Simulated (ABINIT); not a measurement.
Positron calculation, with input and output: TaF3 (part 2 of 2)

TaF3 (4 atoms in the cell); Kohn-Sham DFT of a periodic cell, LDA, JTH PAW LDA v2.0, no spin polarisation (ABINIT 10.8.3); cutoff 517.02 eV, 5×5×5 k-mesh, fermi-dirac of 0.05 eV. The structure derives from an entry of the Crystallography Open Database.

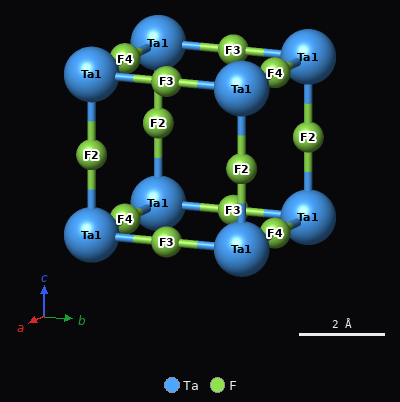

The structure (ball-and-stick view of the cell of the calculation, seen slightly off an axis; atoms are numbered from 1 in the order of the input). An atom can appear more than once, as a periodic image.

Output, continued:
```
 cartesian forces (eV/Angstrom) at end:
    1     -0.00000000000000    -0.00000000000000    -0.00000000000000
    2     -0.00000000000000    -0.00000000000000    -0.00000000000000
    3     -0.00000000000000    -0.00000000000000    -0.00000000000000
    4     -0.00000000000000    -0.00000000000000    -0.00000000000000
 frms,max,avg= 0.0000000E+00 0.0000000E+00   0.000E+00  0.000E+00  0.000E+00 e/A
 length scales=  7.372199557400  7.372199557400  7.372199557400 bohr
              =  3.901199997359  3.901199997359  3.901199997359 angstroms
 Fermi (or HOMO) energy (hartree) =   0.11863   Average Vxc (hartree)=  -0.35201
 Eigenvalues (hartree) for nkpt=  10  k points:
 kpt#   1, nband= 21, wtk=  0.00800, kpt=  0.0000  0.0000  0.0000 (reduced coord)
  -2.45678   -1.23717   -1.23717   -1.23717   -0.92966   -0.91757   -0.91757   -0.24901
  -0.24901   -0.24901   -0.21414   -0.21414   -0.21414   -0.21338   -0.21338   -0.21338
   0.07540    0.07540    0.07540    0.09750    0.21718
      occupation numbers for kpt#   1
   2.00000    2.00000    2.00000    2.00000    2.00000    2.00000    2.00000    2.00000
   2.00000    2.00000    2.00000    2.00000    2.00000    2.00000    2.00000    2.00000
   2.00000    2.00000    2.00000    1.99998    0.00000
 prteigrs : prtvol=0 or 1, do not print more k-points.

--- !EnergyTerms
iteration_state     : {dtset: 1, }
comment             : Components of total free energy in Hartree
kinetic             :  3.49251530853577E+01
hartree             :  4.75950096137873E+01
xc                  : -1.80079285171282E+01
Ewald energy        : -7.59764005006213E+01
psp_core            :  7.85794359498100E+00
local_psp           : -1.14403434418817E+02
PAW spherical_terms : -1.44379421537725E+01
internal            : -1.32447599296213E+02
'-kT*entropy'       : -1.01160244327986E-03
total_energy        : -1.32448610898656E+02
total_energy_eV     : -3.60411030890698E+03
...

--- !EnergyTermsDC
iteration_state     : {dtset: 1, }
comment             : '"Double-counting" decomposition of free energy'
band_energy         : -2.21100132278316E+01
Ewald energy        : -7.59764005006213E+01
psp_core            :  7.85794359498100E+00
xc_dc               : -4.85584077432967E+01
PAW spherical_terms :  6.33928186871819E+00
internal            : -1.32447596008051E+02
'-kT*entropy'       : -1.01160244327986E-03
total_energy_dc     : -1.32448607610494E+02
total_energy_dc_eV  : -3.60411021943152E+03
...

--- !EnergyTermsWithPAWCore
iteration_state     : {dtset: 1, }
comment             : 'Components of total free energy, including PAW core contributions'
Total energy        : -1.58939069300482E+04
Total energy DC     : -1.58939069267600E+04
Total energy (eV)   : -4.32495240431214E+05
Total energy DC (eV): -4.32495240341739E+05
...

 Cartesian components of stress tensor (hartree/bohr^3)
  sigma(1 1)= -4.38749448E-04  sigma(3 2)=  0.00000000E+00
  sigma(2 2)= -4.38749448E-04  sigma(3 1)=  0.00000000E+00
  sigma(3 3)= -4.38749448E-04  sigma(2 1)=  0.00000000E+00

-Cartesian components of stress tensor (GPa)         [Pressure=  1.2908E+01 GPa]
- sigma(1 1)= -1.29084544E+01  sigma(3 2)=  0.00000000E+00
- sigma(2 2)= -1.29084544E+01  sigma(3 1)=  0.00000000E+00
- sigma(3 3)= -1.29084544E+01  sigma(2 1)=  0.00000000E+00

================================================================================
== DATASET  2 ==================================================================

--- !DatasetInfo
iteration_state: {dtset: 2, }
dimensions: {natom: 4, nkpt: 1, mband: 1, nsppol: 1, nspinor: 1, nspden: 1, mpw: 788, }
cutoff_energies: {ecut:  19.0, pawecutdg:  38.0, }
electrons: {nelect:   1.00000000E+00, charge:   0.00000000E+00, occopt:   2.00000000E+00, tsmear:   1.00000000E-02, }
meta: {optdriver: 0, ionmov: 0, optcell: 0, iscf: 17, paral_kgb: 0, }
...

 mkfilename : getden/=0, take file _DEN from output of DATASET   1.

 Exchange-correlation functional for the present dataset will be:
  LDA: Perdew-Wang 92 LSD fit to Ceperley-Alder data - ixc=7
  J.P.Perdew and Y.Wang, PRB 45, 13244 (1992)

 Real(R)+Recip(G) space primitive vectors, cartesian coordinates (Bohr,Bohr^-1):
 R(1)=  7.3721996  0.0000000  0.0000000  G(1)=  0.1356447  0.0000000  0.0000000
 R(2)=  0.0000000  7.3721996  0.0000000  G(2)=  0.0000000  0.1356447  0.0000000
 R(3)=  0.0000000  0.0000000  7.3721996  G(3)=  0.0000000  0.0000000  0.1356447
 Unit cell volume ucvol=  4.0067408E+02 bohr^3
 Angles (23,13,12)=  9.00000000E+01  9.00000000E+01  9.00000000E+01 degrees

 Coarse grid specifications (used for wave-functions):

 getcut: wavevector=  0.0000  0.0000  0.0000  ngfft=  30  30  30
         ecut(hartree)=     19.000   => boxcut(ratio)=   2.07387

 Fine grid specifications (used for densities):

 getcut: wavevector=  0.0000  0.0000  0.0000  ngfft=  45  45  45
         ecut(hartree)=     38.000   => boxcut(ratio)=   2.15079

--- Pseudopotential description ------------------------------------------------
- pspini: atom type   1  psp file is ./Ta.LDA_PW-JTH.xml
 Pseudopotential format is: paw10
 basis_size (lnmax)=  6 (lmn_size= 18), orbitals=   0   0   1   1   2   2
 Spheres core radius: rc_sph= 2.41973345
 Shapefunction is SIN type: shapef(r)=[sin(pi*r/rshp)/(pi*r/rshp)]**2
 Radius for shape functions =  2.11065461
 Compensation charge density is not taken into account in XC energy/potential

- pspini: atom type   2  psp file is ./F.LDA_PW-JTH.xml
 Pseudopotential format is: paw10
 basis_size (lnmax)=  4 (lmn_size=  8), orbitals=   0   0   1   1
 Spheres core radius: rc_sph= 1.40288605
 Shapefunction is SIN type: shapef(r)=[sin(pi*r/rshp)/(pi*r/rshp)]**2
 Radius for shape functions =  1.20455331
 Compensation charge density is not taken into account in XC energy/potential

--------------------------------------------------------------------------------

================================================================================

--- !BeginCycle
iteration_state: {dtset: 2, }
solver: {iscf: 17, nstep: 80, nline: 10, wfoptalg: 10, }
tolerances: {toldfe: 1.00E-07, }
...

     iter   Etot(hartree)      deltaE(h)  residm     nres2
 ETOT  1  -132.39446813280    -1.324E+02 5.500E-01 1.260E-01
 ETOT  2  -132.56103953026    -1.666E-01 8.724E+01 6.326E-01
 ETOT  3  -132.78054190905    -2.195E-01 2.087E-03 1.396E-01
 ETOT  4  -132.78066011063    -1.182E-04 1.330E-07 9.791E-02
 ETOT  5  -132.78275384030    -2.094E-03 8.252E-09 2.137E-02
 ETOT  6  -132.78092299020     1.831E-03 1.571E-08 1.114E-02
 ETOT  7  -132.78070005723     2.229E-04 5.983E-12 4.897E-03
 ETOT  8  -132.78068771942     1.234E-05 9.265E-13 2.430E-03
 ETOT  9  -132.78069129368    -3.574E-06 2.721E-16 2.999E-03
 ETOT 10  -132.78066011191     3.118E-05 2.468E-15 1.851E-08
 ETOT 11  -132.78066011257    -6.565E-10 4.976E-18 1.273E-10
 ETOT 12  -132.78066011191     6.566E-10 3.436E-19 4.153E-13

 At SCF step   12, etot is converged :
  for the second time, diff in etot=  6.566E-10 < toldfe=  1.000E-07

--- !ResultsGS
iteration_state: {dtset: 2, }
comment   : Summary of ground state results
lattice_vectors:
- [  7.3721996,   0.0000000,   0.0000000, ]
- [  0.0000000,   7.3721996,   0.0000000, ]
- [  0.0000000,   0.0000000,   7.3721996, ]
lattice_lengths: [   7.37220,    7.37220,    7.37220, ]
lattice_angles: [ 90.000,  90.000,  90.000, ] # degrees, (23, 13, 12)
lattice_volume:   4.0067408E+02
convergence: {deltae:  6.566E-10, res2:  4.153E-13, residm:  3.436E-19, diffor:  0.000E+00, }
etotal    :  -1.32780660E+02
entropy   :   0.00000000E+00
fermie    :  -3.32052501E-01
cartesian_stress_tensor: null
pressure_GPa: null
xred      :
- [  0.0000E+00,   0.0000E+00,   0.0000E+00, Ta]
- [  0.0000E+00,   0.0000E+00,   5.0000E-01,  F]
- [  0.0000E+00,   5.0000E-01,   0.0000E+00,  F]
- [  5.0000E-01,   0.0000E+00,   0.0000E+00,  F]
cartesian_forces: null
force_length_stats: {min: null, max: null, mean: null, }
...

 Integrated electronic density in atomic spheres:
 ------------------------------------------------
 Atom  Sphere_radius  Integrated_density
    1        2.41973          0.02447723
    2        1.40289          0.00774693
    3        1.40289          0.00774693
    4        1.40289          0.00774693

--------------------------------------------------------------------------------
 Results for electron-positron annihilation:

2 computations of positron lifetime have been performed (with different enhancement factors).

########## Lifetime computation 1

 # Zero-positron density limit of Arponen and Pajanne provided by Boronski & Nieminen
   Ref.: Boronski and R.M. Nieminen, Phys. Rev. B 34, 3820 (1986)
 # Enhancement factor of Boronski & Nieminen
   Ref.: Boronski and R.M. Nieminen, Phys. Rev. B 34, 3820 (1986)

 Positron lifetime                         (ps)   =  2.83528894E+02
 Positron lifetime with IPM for core elec. (ps)   =  2.85247840E+02
 Annihilation rate                         (ns-1) =  3.52697739E+00
 Annihilation rate with IPM for core elec. (ns-1) =  3.50572330E+00

 Annihilation rate core/valence decomposition:
   Core    contribution to ann.rate          (ns-1) =  7.84697359E-02
   Valence contribution to ann.rate          (ns-1) =  3.44850766E+00
   Core    contribution to ann.rate with IPM (ns-1) =  4.97741548E-02
   Valence contribution to ann.rate with IPM (ns-1) =  3.45594915E+00

 Annihilation rate PAW decomposition:
   Plane-wave contribution to ann.rate          (ns-1) =  3.49738735E+00
   Plane-wave valence contribution to ann.rate  (ns-1) =  3.39528836E+00
   On-site core contribution to ann.rate        (ns-1) = -2.36292549E-02
   On-site valence contribution to ann.rate     (ns-1) =  5.32192913E-02
   Plane-wave contribution to ann.rate with IPM (ns-1) =  3.45760612E+00
   Plane-wave core contrb. to ann.rate with IPM (ns-1) =  5.03859243E-02

########## Lifetime computation 2

 # Zero-positron density limit of Arponen and Pajanne provided by Boronski & Nieminen
   Ref.: Boronski and R.M. Nieminen, Phys. Rev. B 34, 3820 (1986)
 # Enhancement factor of Boronski & Nieminen IN THE RPA LIMIT
   Ref.: Boronski and R.M. Nieminen, Phys. Rev. B 34, 3820 (1986)

 Positron lifetime                         (ps)   =  2.22407416E+02
 Positron lifetime with IPM for core elec. (ps)   =  2.23452505E+02
 Annihilation rate                         (ns-1) =  4.49625296E+00
 Annihilation rate with IPM for core elec. (ns-1) =  4.47522394E+00

 Annihilation rate core/valence decomposition:
   Core    contribution to ann.rate          (ns-1) =  7.83283243E-02
   Valence contribution to ann.rate          (ns-1) =  4.41792463E+00
   Core    contribution to ann.rate with IPM (ns-1) =  4.97741548E-02
   Valence contribution to ann.rate with IPM (ns-1) =  4.42544979E+00

 Annihilation rate PAW decomposition:
   Plane-wave contribution to ann.rate          (ns-1) =  4.46669916E+00
   Plane-wave valence contribution to ann.rate  (ns-1) =  4.36472351E+00
   On-site core contribution to ann.rate        (ns-1) = -2.36473307E-02
   On-site valence contribution to ann.rate     (ns-1) =  5.32011233E-02
   Plane-wave contribution to ann.rate with IPM (ns-1) =  4.42714606E+00
   Plane-wave core contrb. to ann.rate with IPM (ns-1) =  5.03859243E-02

      (*) IPM=Independent particle Model

================================================================================

 ----iterations are completed or convergence reached----

 Mean square residual over all n,k,spin=   34.359E-20; max=  34.359E-20
 reduced coordinates (array xred) for    4 atoms
       0.000000000000      0.000000000000      0.000000000000
       0.000000000000      0.000000000000      0.500000000000
       0.000000000000      0.500000000000      0.000000000000
       0.500000000000      0.000000000000      0.000000000000
 rms dE/dt=  0.0000E+00; max dE/dt=  0.0000E+00; dE/dt below (all hartree)
    1       0.000000000000      0.000000000000      0.000000000000
    2       0.000000000000      0.000000000000      0.000000000000
    3       0.000000000000      0.000000000000      0.000000000000
    4       0.000000000000      0.000000000000      0.000000000000

 cartesian coordinates (angstrom) at end:
    1      0.00000000000000     0.00000000000000     0.00000000000000
    2      0.00000000000000     0.00000000000000     1.95059999867932
    3      0.00000000000000     1.95059999867932     0.00000000000000
    4      1.95059999867932     0.00000000000000     0.00000000000000
 length scales=  7.372199557400  7.372199557400  7.372199557400 bohr
              =  3.901199997359  3.901199997359  3.901199997359 angstroms
 Fermi (or HOMO) energy (hartree) =  -0.33205   Average Vxc (hartree)=  -0.31588
 Eigenvalues (hartree) for nkpt=   1  k points:
 kpt#   1, nband=  1, wtk=  1.00000, kpt=  0.0000  0.0000  0.0000 (reduced coord)
  -0.33205

--- !EnergyTerms
iteration_state     : {dtset: 2, }
comment             : Components of total free energy in Hartree
kinetic             :  5.79520955264056E-02
local_psp           : -1.10757118421580E+00
PAW spherical_terms :  6.41883664961076E-03
positronic          : -1.04320025203977E+00
electronic          : -1.32448607610494E+02
electron_positron_interaction:  7.11150480645827E-01
total_energy        : -1.32780657381888E+02
total_energy_eV     : -3.61314575401381E+03
...

--- !EnergyTermsDC
iteration_state     : {dtset: 2, }
comment             : '"Double-counting" decomposition of free energy'
band_energy         : -3.32052501414698E-01
PAW spherical_terms :  0.00000000000000E+00
electron_positron_dc: -7.11150480645825E-01
positronic          : -1.04320298206052E+00
electronic          : -1.32448607610494E+02
electron_positron_interaction:  7.11150480645827E-01
total_energy_dc     : -1.32780660111908E+02
total_energy_dc_eV  : -3.61314582830146E+03
...

== END DATASET(S) ==============================================================
================================================================================

 -outvars: echo values of variables after computation  --------
            acell      7.3721995574E+00  7.3721995574E+00  7.3721995574E+00 Bohr
           etotal1    -1.3244860761E+02
           etotal2    -1.3278066011E+02
            fcart1    -0.0000000000E+00 -0.0000000000E+00 -0.0000000000E+00
                      -0.0000000000E+00 -0.0000000000E+00 -0.0000000000E+00
                      -0.0000000000E+00 -0.0000000000E+00 -0.0000000000E+00
                      -0.0000000000E+00 -0.0000000000E+00 -0.0000000000E+00
            fcart2     9.9999999999E+99  9.9999999999E+99  9.9999999999E+99
                       9.9999999999E+99  9.9999999999E+99  9.9999999999E+99
                       9.9999999999E+99  9.9999999999E+99  9.9999999999E+99
                       9.9999999999E+99  9.9999999999E+99  9.9999999999E+99
           strten1    -4.3874944838E-04 -4.3874944838E-04 -4.3874944838E-04
                       0.0000000000E+00  0.0000000000E+00  0.0000000000E+00
           strten2     9.9999999999E+99  9.9999999999E+99  9.9999999999E+99
                       9.9999999999E+99  9.9999999999E+99  9.9999999999E+99
           xangst      0.0000000000E+00  0.0000000000E+00  0.0000000000E+00
                       0.0000000000E+00  0.0000000000E+00  1.9505999987E+00
                       0.0000000000E+00  1.9505999987E+00  0.0000000000E+00
                       1.9505999987E+00  0.0000000000E+00  0.0000000000E+00
             xred      0.0000000000E+00  0.0000000000E+00  0.0000000000E+00
                       0.0000000000E+00  0.0000000000E+00  5.0000000000E-01
                       0.0000000000E+00  5.0000000000E-01  0.0000000000E+00
                       5.0000000000E-01  0.0000000000E+00  0.0000000000E+00
 Calculation completed.
```

This output came from the following input.

The input:
```
# Datasets
ndtset 2

# Pseudopotentials
pp_dirpath "./"
pseudos "Ta.LDA_PW-JTH.xml, F.LDA_PW-JTH.xml"

# Structure
acell 7.3721995574 7.3721995574 7.3721995574
rprim
     1.0000000000     0.0000000000     0.0000000000
     0.0000000000     1.0000000000     0.0000000000
     0.0000000000     0.0000000000     1.0000000000
ntypat 2
znucl 73 9
natom 4
typat 1 2 2 2
xred
            0.0            0.0            0.0
            0.0            0.0            1/2
            0.0            1/2            0.0
            1/2            0.0            0.0

# Plane-wave basis
ecut 19.0
pawecutdg 38.0

# Exchange and correlation
ixc 7

# SCF cycle
nstep 80

# Output
iomode 3
prteig 0
prtebands 0
prtwf 0

# Dataset 1: electrons
kptopt1 1
ngkpt1 5 5 5
nshiftk1 1
shiftk1 0.0 0.0 0.0
nband1 21
occopt1 3
tsmear1 0.05 eV
tolvrs1 1.0e-10
prtden1 1

# Dataset 2: positron in the electrons' density
positron2 1
ixcpositron2 1
getden2 1
kptopt2 0
nkpt2 1
kpt2 0.0 0.0 0.0
nband2 1
occopt2 2
occ2 1.0
posocc2 1.0
toldfe2 1.0e-7
nline2 10
nnsclo2 2
optforces2 0
optstress2 0
prtden2 0
```

Launched with:
```bash
abinit run.abi > log 2>&1
```

Summary:

| quantity | value |
| --- | --- |
| outcome | converged |
| space group (tolerance 0.01 Å) | Pm-3m (221) |
| electrons treated | 34 |
| free energy | −3604.1102 eV |
| positron lifetime (one of the program's estimates) | 222.4 ps |
| Fermi energy | 3.228 eV |
| gap on the k-point mesh | none (metallic) |
| pressure | 12.91 GPa |
| largest force (length of the vector) | under 0.001 eV/Å |
| hardware | 1 thread of Intel Xeon (Granite Rapids), 32 GiB of memory available, shared host |

Remarks:

Points of doubt noted for this run: cutoff too low for stress; PAW basis incomplete for positron. Spin–orbit coupling is left out, which matters for Ta. The cell is under a pressure of 12.9 GPa at this level, so it is not at its volume of zero pressure.
